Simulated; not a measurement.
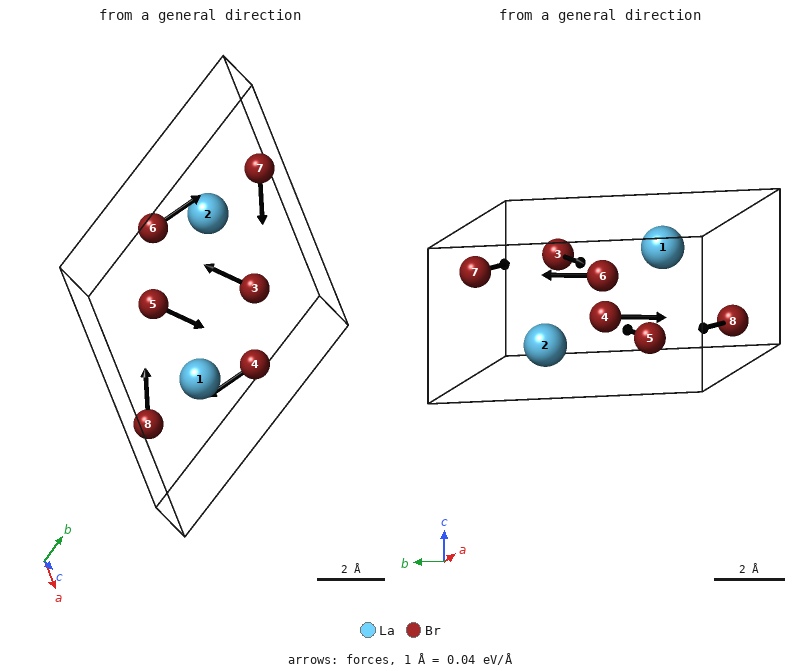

Spheres-only representation of a periodic structure, projected from two general directions. The edges of the simulation cell are marked. The arrows are the computed forces on the atoms.

System: LaBr3. Level of theory and settings: unnamed code, DFT, dielectric-dependent PBE0 (fraction 1/eps_inf of PBE), plane waves, PAW, 420 eV cutoff, k-grid 3×3×4, no spin polarisation.

Judging by the arrows, is the geometry relaxed?

Answer. No. The atoms still feel forces of up to about 0.053 eV/Å, above a usual threshold of 0.01 to 0.03 eV/Å.

Origin of the cell: a structure listed in the Materials Project. Earlier steps of the study may have refined or changed the cell and positions. It went into a calculation with the program.

Timing: the run behind this (8 atoms in its input) needed 3.9 min on one NVIDIA H100 GPU, with 2 threads of AMD EPYC 7R13 (Zen 3). The host was shared, and the program was a development build.
